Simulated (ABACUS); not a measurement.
# Single-point calculation at one volume of an equation of state of TiAs (part 1 of 2)

System: TiAs (P6₃/mmc, 4 atoms in the cell).
Method: Kohn-Sham DFT of a periodic cell, PBE, PseudoDojo NC SR 0.4.1 PBE standard, no spin polarisation (ABACUS 3.10.1).

The structure derives from a Materials Project entry. It belongs to a series of runs on one base structure; here: volume scaled by 0.94.

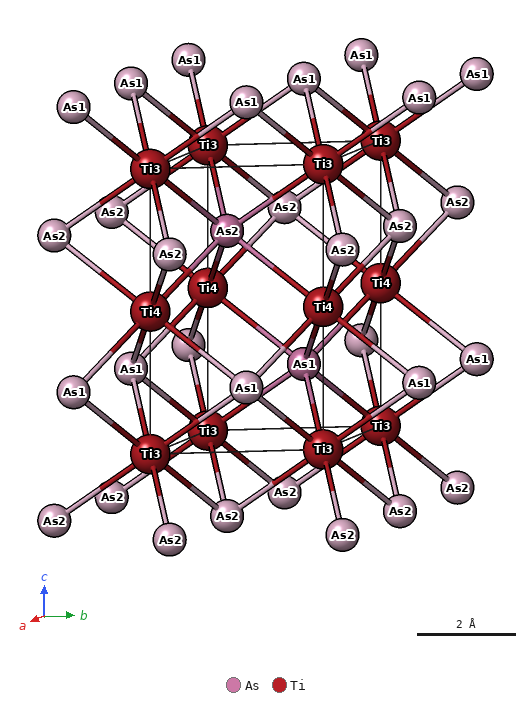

Figure 1. The input geometry (ball-and-stick view of the cell of the calculation, seen slightly off an axis; neighbours outside the cell are drawn fainter; atoms are numbered from 1 in the order of the input).

### Input file
```
INPUT_PARAMETERS
suffix              TiAs
calculation         scf
basis_type          pw
pseudo_dir          ./
symmetry            1
dft_functional      pbe
ecutwfc             84
pseudo_rcut         10
nspin               1
nbands              33
ks_solver           dav
smearing_method     fd
smearing_sigma      0.00367493
scf_thr             1e-08
scf_nmax            100
mixing_type         broyden
mixing_beta         0.7
cal_force           1
cal_stress          1
kpar                4
```

### File STRU
```
ATOMIC_SPECIES
As 74.9216 As.upf
Ti 47.8670 Ti.upf

LATTICE_CONSTANT
1.8897261246

LATTICE_VECTORS
3.6050605546 0.0000000000 0.0000000000
-1.8025302773 3.1220740225 0.0000000000
0.0000000000 0.0000000000 5.9007005559

ATOMIC_POSITIONS
Direct

As
0.0
2
0.3333333333 0.6666666667 0.2500000000 1 1 1
0.6666666667 0.3333333333 0.7500000000 1 1 1

Ti
0.0
2
0.0000000000 0.0000000000 0.0000000000 1 1 1
0.0000000000 0.0000000000 0.5000000000 1 1 1
```

### File KPT
```
K_POINTS
0
Gamma
8 8 5 0 0 0
```

Run as:
```bash
OMP_NUM_THREADS=1 mpirun -np 4 abacus > log
```

### What the program printed
```
ABACUS v3.10.1

               Atomic-orbital Based Ab-initio Computation at UStc

 ------------------------------------------------------------------------------------

 READING GENERAL INFORMATION
                           global_out_dir = OUT.TiAs/
                           global_in_card = INPUT
                               pseudo_dir = ./
                              orbital_dir =
                                    DSIZE = 4
                                    GSIZE = 1

 READING UNITCELL INFORMATION
                                    ntype = 2
                  lattice constant (Bohr) = 1.88973
              lattice constant (Angstrom) = 1

 READING ATOM TYPE 1
                               atom label = As
                      L=0, number of zeta = 1
                      L=1, number of zeta = 1
                      L=2, number of zeta = 1
             number of atom for this type = 2

 READING ATOM TYPE 2
                               atom label = Ti
                      L=0, number of zeta = 1
                      L=1, number of zeta = 1
                      L=2, number of zeta = 1
             number of atom for this type = 2

                        TOTAL ATOM NUMBER = 4
DIRECT COORDINATES
    atom                   x                   y                   z     mag                  vx                  vy                  vz
taud_As1            0.3333333333        0.6666666667        0.2500000000  0.0000        0.0000000000        0.0000000000        0.0000000000
taud_As2            0.6666666667        0.3333333333        0.7500000000  0.0000        0.0000000000        0.0000000000        0.0000000000
taud_Ti1            0.0000000000        0.0000000000        0.0000000000  0.0000        0.0000000000        0.0000000000        0.0000000000
taud_Ti2            0.0000000000        0.0000000000        0.5000000000  0.0000        0.0000000000        0.0000000000        0.0000000000

                          Volume (Bohr^3) = 448.184
                             Volume (A^3) = 66.4139

 Lattice vectors: (Cartesian coordinate: in unit of a_0)
             +3.60506                  +0                  +0
             -1.80253            +3.12207                  +0
                   +0                  +0             +5.9007
 Reciprocal vectors: (Cartesian coordinate: in unit of 2 pi/a_0)
            +0.277388            +0.16015                  -0
                   -0             +0.3203                  -0
                   +0                  -0           +0.169471
 The esolver type has been set to : ksdft_pw

                PAO radial cut off (Bohr) = 10

 Read in pseudopotential file is As.upf
                     pseudopotential type = NC
          exchange-correlation functional = PBE
                 nonlocal core correction = 1
                        valence electrons = 15
                                     lmax = 2
                           number of zeta = 3
                     number of projectors = 6
                           L of projector = 0
                           L of projector = 0
                           L of projector = 1
                           L of projector = 1
                           L of projector = 2
                           L of projector = 2
                PAO radial cut off (Bohr) = 10

 Read in pseudopotential file is Ti.upf
                     pseudopotential type = NC
          exchange-correlation functional = PBE
                 nonlocal core correction = 1
                        valence electrons = 12
                                     lmax = 2
                           number of zeta = 4
                     number of projectors = 6
                           L of projector = 0
                           L of projector = 0
                           L of projector = 1
                           L of projector = 1
                           L of projector = 2
                           L of projector = 2
     initial pseudo atomic orbital number = 38

 SETUP THE ELECTRONS NUMBER
            electron number of element As = 15
      total electron number of element As = 30
            electron number of element Ti = 12
      total electron number of element Ti = 24
            AUTOSET number of electrons:  = 54
                           occupied bands = 27
                                   NBANDS = 33
                                   NLOCAL = 36

%%%%%%%%%%%%%%%%%%%%%%%%%%%%%%%%%%%%%%%%%%%%%%%%%%%%%%%%%%%%%%%%%%%%%%%%%%%%%%%%%%%%%%%%%%%%%%%%%%%%%%%%%%
 Warning: the number of valence electrons in pseudopotential > 5 for As: [Ar] 3d10 4s2 4p3
 Warning: the number of valence electrons in pseudopotential > 4 for Ti: [Ar] 3d2 4s2
 Pseudopotentials with additional electrons can yield (more) accurate outcomes, but may be less efficient.
 If you're confident that your chosen pseudopotential is appropriate, you can safely ignore this warning.
%%%%%%%%%%%%%%%%%%%%%%%%%%%%%%%%%%%%%%%%%%%%%%%%%%%%%%%%%%%%%%%%%%%%%%%%%%%%%%%%%%%%%%%%%%%%%%%%%%%%%%%%%%

 SETUP THE PLANE WAVE BASIS
 energy cutoff for charge/potential (unit:Ry) = 336
            fft grid for charge/potential = [ 40, 40, 72 ]
                        fft grid division = [ 1, 1, 1 ]
        big fft grid for charge/potential = [ 40, 40, 72 ]
                                     nbxx = 115200
                                     nrxx = 115200

 SETUP PLANE WAVES FOR CHARGE/POTENTIAL
                    number of plane waves = 46649
                         number of sticks = 1069

 PARALLEL PW FOR CHARGE/POTENTIAL
     PROC   COLUMNS(POT)             PW
        1           1069          46649
 --------------- sum -------------------
        1           1069          46649
                            number of |g| = 2154
                                  max |g| = 30.3768
                                  min |g| = 0

----------- Double Check Mixing Parameters Begin ------------
mixing_type: broyden
mixing_beta: 0.7
mixing_gg0: 1
mixing_gg0_min: 0.1
mixing_ndim: 8
----------- Double Check Mixing Parameters End ------------

 LATTICE VECTORS: (CARTESIAN COORDINATE: IN UNIT OF A0)
             +3.60506                  +0                  +0
             -1.80253            +3.12207                  +0
                   +0                  +0             +5.9007
                       right hand lattice = 1
                                   NORM_A = 3.60506
                                   NORM_B = 3.60506
                                   NORM_C = 5.9007
                           ALPHA (DEGREE) = 90
                           BETA  (DEGREE) = 90
                           GAMMA (DEGREE) = 120

 The lattice vectors have been changed (STRU_SIMPLE.cif)

(for optimal symmetric configuration:)
                             BRAVAIS TYPE = 4
                     BRAVAIS LATTICE NAME = 04. Hexagonal cell
                                    ibrav = 4
                                    IBRAV = 4
                                  BRAVAIS = HEXAGONAL CELL
                       LATTICE CONSTANT A = 3.60506
                                C/A RATIO = 1.63678
Original cell was already a primitive cell.
                        ROTATION MATRICES = 24
              PURE POINT GROUP OPERATIONS = 12
                   SPACE GROUP OPERATIONS = 24
                                       C2 = 3
                                       C3 = 2
                                       C4 = 0
                                       C6 = 0
                                       S1 = 3
                                       S3 = 0
                                       S4 = 0
                                       S6 = 2
                              POINT GROUP = D_3d
                                       C2 = 7
                                       C3 = 2
                                       C4 = 0
                                       C6 = 2
                                       S1 = 7
                                       S3 = 2
                                       S4 = 0
                                       S6 = 2
               POINT GROUP IN SPACE GROUP = D_6h

 SETUP K-POINTS
                                    nspin = 1
                   Input type of k points = Monkhorst-Pack(Gamma)
                                   nkstot = 320
                       right hand lattice = 1
(for reciprocal lattice: )
                             BRAVAIS TYPE = 4
                     BRAVAIS LATTICE NAME = 04. Hexagonal cell
                                    ibrav = 4
                       right hand lattice = 1
(for k-lattice: )
                             BRAVAIS TYPE = 4
                     BRAVAIS LATTICE NAME = 04. Hexagonal cell
                                    ibrav = 4
                       right hand lattice = 1
                        ROTATION MATRICES = 24
                               nkstot_ibz = 30
K-POINTS REDUCTION ACCORDING TO SYMMETRY
     IBZ    DIRECT_X    DIRECT_Y    DIRECT_Z  WEIGHT  ibz2bz
       1  0.00000000  0.00000000  0.00000000  0.0031       0
       2 -0.12500000  0.12500000  0.00000000  0.0187       1
       3 -0.25000000  0.25000000  0.00000000  0.0187       2
       4 -0.37500000  0.37500000  0.00000000  0.0187       3
       5  0.50000000  0.50000000  0.00000000  0.0094       4
       6 -0.12500000  0.25000000  0.00000000  0.0187       9
       7 -0.25000000  0.37500000  0.00000000  0.0375      10
       8  0.50000000  0.37500000  0.00000000  0.0375      11
       9  0.50000000  0.25000000  0.00000000  0.0187      18
      10  0.37500000  0.37500000  0.00000000  0.0187      19
      11  0.00000000  0.00000000  0.20000000  0.0063      64
      12 -0.12500000  0.12500000  0.20000000  0.0375      65
      13 -0.25000000  0.25000000  0.20000000  0.0375      66
      14 -0.37500000  0.37500000  0.20000000  0.0375      67
      15  0.50000000  0.50000000  0.20000000  0.0187      68
      16 -0.12500000  0.25000000  0.20000000  0.0375      73
      17 -0.25000000  0.37500000  0.20000000  0.0750      74
      18  0.50000000  0.37500000  0.20000000  0.0750      75
      19  0.50000000  0.25000000  0.20000000  0.0375      82
      20  0.37500000  0.37500000  0.20000000  0.0375      83
      21  0.00000000  0.00000000  0.40000000  0.0063     128
      22 -0.12500000  0.12500000  0.40000000  0.0375     129
      23 -0.25000000  0.25000000  0.40000000  0.0375     130
      24 -0.37500000  0.37500000  0.40000000  0.0375     131
      25  0.50000000  0.50000000  0.40000000  0.0187     132
      26 -0.12500000  0.25000000  0.40000000  0.0375     137
      27 -0.25000000  0.37500000  0.40000000  0.0750     138
      28  0.50000000  0.37500000  0.40000000  0.0750     139
      29  0.50000000  0.25000000  0.40000000  0.0375     146
      30  0.37500000  0.37500000  0.40000000  0.0375     147

                               nkstot now = 30
[... K-POINTS DIRECT COORDINATES: 30 rows ...]

           k-point number in this process = 8
       minimum distributed K point number = 7
[... stars of the k points ...]

[... K-POINTS CARTESIAN COORDINATES: 8 rows ...]

[... K-POINTS DIRECT COORDINATES: 8 rows ...]

 SETUP PLANE WAVES FOR WAVE FUNCTIONS
     energy cutoff for wavefunc (unit:Ry) = 84
              fft grid for wave functions = [ 40, 40, 72 ]
                    number of plane waves = 7715
                         number of sticks = 313

 PARALLEL PW FOR WAVE FUNCTIONS
     PROC   COLUMNS(POT)             PW
        1            313           7715
 --------------- sum -------------------
        1            313           7715

 SETUP NONLOCAL PSEUDOPOTENTIALS IN PLANE WAVE BASIS
 As non-local projectors:
 projector 1 L=0
 projector 2 L=0
 projector 3 L=1
 projector 4 L=1
 projector 5 L=2
 projector 6 L=2
 Ti non-local projectors:
 projector 1 L=0
 projector 2 L=0
 projector 3 L=1
 projector 4 L=1
 projector 5 L=2
 projector 6 L=2
      TOTAL NUMBER OF NONLOCAL PROJECTORS = 72

 Init Non-Local PseudoPotential table :
 Init Non-Local-Pseudopotential done.

                                     npwx = 5854

 Make real space PAO into reciprocal space.
       max mesh points in Pseudopotential = 1001
     dq(describe PAO in reciprocal space) = 0.01
                                    max q = 1104

 number of pseudo atomic orbitals for As is 3
WARNING: norm of atomic wavefunction # 3 of atomic type As is 0.99996, renormalized

 number of pseudo atomic orbitals for Ti is 4
WARNING: norm of atomic wavefunction # 3 of atomic type Ti is 0.999984, renormalized
WARNING: norm of atomic wavefunction # 4 of atomic type Ti is 0.999619, renormalized

 -------------------------------------------
 SELF-CONSISTENT
 -------------------------------------------
                                 init_chg = atomic

 PW ALGORITHM --------------- ION=   1  ELEC=   1--------------------------------

 Notice: Threshold on eigenvalues was too large.
 hsover_error=0.54 > DRHO=0.117265
 Origin diag ethr = 0.01
 New diag ethr = 0.000217158

 Density error is 0.113532643504
                          Error Threshold = 0.00021715828837
----------------------------------------------------------
     Energy           Rydberg                 eV
----------------------------------------------------------
 E_KohnSham     -661.9136851941      -9005.7977028186
 E_Harris       -663.8043979246      -9031.5221692333
 E_Fermi        1.0921379964         14.8592997532
----------------------------------------------------------

 PW ALGORITHM --------------- ION=   1  ELEC=   2--------------------------------

 Density error is 0.123419350822
                          Error Threshold = 0.000210245636119
----------------------------------------------------------
     Energy           Rydberg                 eV
----------------------------------------------------------
 E_KohnSham     -661.9167739187      -9005.8397270724
 E_Harris       -660.3620071088      -8984.6860393965
 E_Fermi        1.0340432124         14.0688796669
----------------------------------------------------------

 PW ALGORITHM --------------- ION=   1  ELEC=   3--------------------------------

 Density error is 0.00980982959629
                          Error Threshold = 0.000210245636119
----------------------------------------------------------
     Energy           Rydberg                 eV
```
